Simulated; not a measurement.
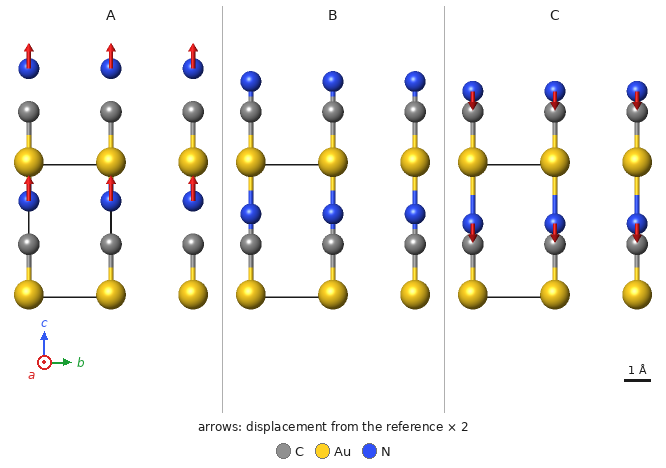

A scan of a crystal of AuCN (P6mm) along one coordinate. The picture is a ball-and-stick view of the cell of the calculation, repeated 2 × 2 × 2 with one cell outlined, seen along the a axis. Red arrows: displacements from the reference.

Level of theory: DFT LDA, scalar-relativistic, plane waves, PAW. Settings: plane-wave cutoff 420 eV; k-point mesh 9 × 9 × 6; occupations gaussian; smearing width 0.05 eV; no spin polarisation. Energies (free energies at the smearing named) are counted from the cell as listed in its source, which wasn't relaxed.

> Which coordinate changes from frame to frame?

The whole N sublattice is shifted rigidly, towards the nearest copy of atom 1 (C) at 1.167 Å, all else fixed. In the frames the displacement is −0.50 Å (A), 0.00 Å (B), 0.375 Å (C). Their energies are 8.48 eV/cell, 0.00 eV/cell, 18.82 eV/cell.

Cost: 5 of the runs behind this (LDA single point; inputs of 3 atoms) took 4 to 4.7 s of wall time each (median 4.3 s), on one thread (processor not recorded). The program was a development build.
